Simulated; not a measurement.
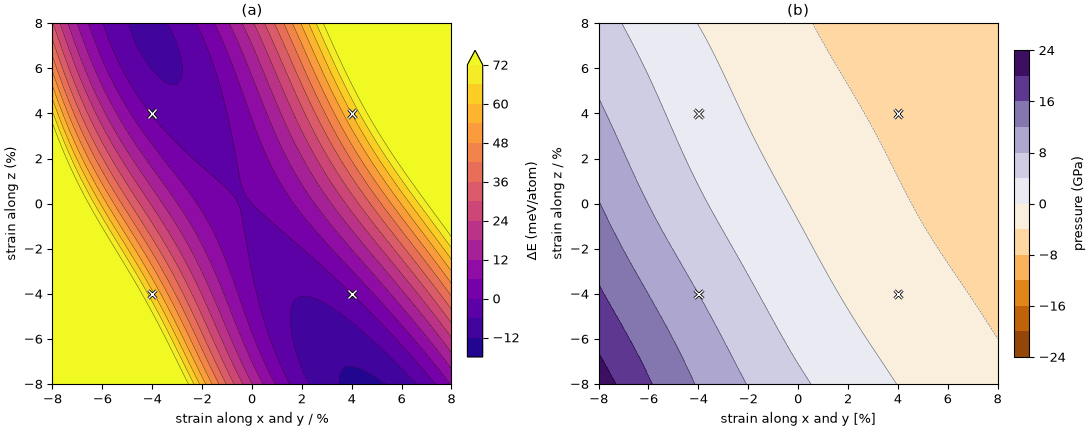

Sn (Im-3m, No. 229; 1 atom in the cell). The cell is strained homogeneously, by one strain along x and y and another along z, with fractional coordinates fixed (x, y and z along the cube axes). First axis: strain along x and y. Second axis: strain along z. The scan uses a 5 × 5 grid. At 4 points there is no value. Points are written as (first, second). Energies: meV/atom, counted from the unstrained cell. The reference cell is the one listed in the database, not relaxed at this level. These are results of DFT r2SCAN, scalar-relativistic, plane waves, PAW, not measurements. Settings: cutoff 500 eV, k-mesh 18×18×18, gaussian smearing 0.15 eV, no spin polarisation.

Panel (a) is the energy; panel (b) is the computed pressure, in GPa.

The picture shows filled contours, crosses at grid points without a value, one colour for all values above the top of the scale. Between grid points the surface is interpolated.

Q: How does the pressure vary over the map, and what is it at the lowest grid point?

A: It runs from −7.1 GPa at (8 %, 8 %) to 22.1 GPa at (−8 %, −8 %). At the lowest grid point, (4 %, −8 %), it is 0.0 GPa. That point lies on the edge of the scan.

```csv
"strain along z ↓, strain along x and y →",−8,−4,0,4,8
8,5.5,−0.1,−3.6,−5.8,−7.1
4,8.6,–,−2.2,–,−6.5
0,12.1,4.6,−0.4,−3.7,−5.7
−4,16.5,–,1.8,–,−4.7
−8,22.1,11.7,4.7,0.0,−3.2
```
